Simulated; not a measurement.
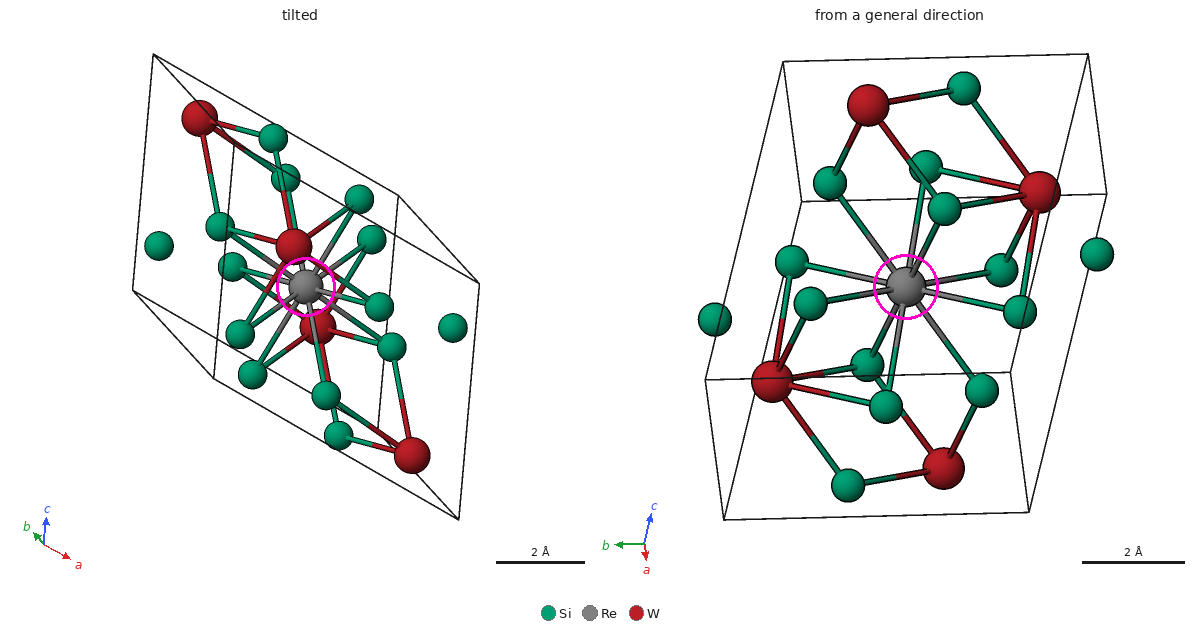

Structure drawing (ball-and-stick), viewed slightly off an axis and from a general direction. Thin lines show the supercell, with boundary atoms drawn in all their periodic places. The host is Si2W, in a cell of 15 sites, and the cell is neutral. A ring marks the defect's site.

Question: Where does the cell differ from the host, and how?

Answer: Rhenium on a tungsten site (a substitutional impurity). It is bonded to ten Si at about 2.6 Å. Not all metal-metal contacts are counted.

The atoms were relaxed in the host's cell with DFT PBE, scalar-relativistic, plane waves, PAW.

Timing: the PBE relaxation behind this (15 atoms in its input) needed 15 s (wall time) on 4 threads of virtual AMD Turin (Zen 5), with a peak memory of 0.88 GiB. The machine was shared, and the program was a development build.
